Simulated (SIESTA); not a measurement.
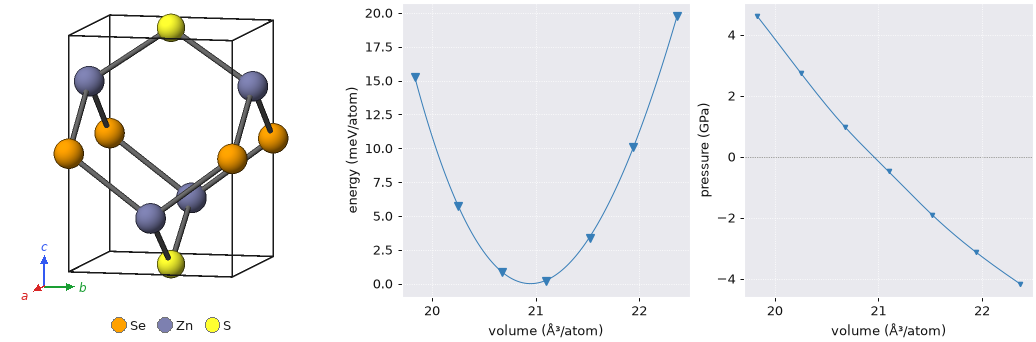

The figure shows the energy and pressure against volume for Zn₂SeS, space group P-4m2 (No. 115). The conventional cell is drawn beside the plot.

Cell as given: a = 3.909 Å, b = 3.909 Å, c = 5.522 Å, α = 90.00°, β = 90.00°, γ = 90.00°; 4 atoms.

Method: DFT in numerical atomic orbitals with pseudopotentials, no spin polarisation; energies at scaled volumes of the given cell, shape and fractions fixed, counted from the fit's minimum, third-order Birch-Murnaghan fit (SIESTA 5.4.2). Level: PBEsol.

```tsv
setting	value
k mesh	7×7×5
occupations	Fermi–Dirac
smearing width	0.05 eV
potentials	PseudoDojo 0.4 standard, converted to PSML, two zetas on semicore shells
program settings	basis DZP, mesh cutoff 800 Ry
```

Give the values behind the plot as a table.

| volume (Å³/atom) | energy (meV/atom) | pressure (GPa) |
| --- | --- | --- |
| 19.83 | 15.29 | 4.60 |
| 20.25 | 5.72 | 2.73 |
| 20.68 | 0.87 | 0.98 |
| 21.10 | 0.23 | −0.48 |
| 21.52 | 3.40 | −1.91 |
| 21.94 | 10.09 | −3.13 |
| 22.36 | 19.74 | −4.16 |

Caveats: mulliken charges of long orbitals; short basis over semicore shells; valence orbitals made in semicore potential; the atomic fractions, and in a volume scan the shape, are frozen while scaling, which makes layered, chain and framework solids too stiff.

Time and hardware: the PBEsol equation of state behind this (4 atoms in its input) took 5.2 min (wall time) on one thread of Intel Xeon 6975P-C (Granite Rapids). The host was shared with other jobs.
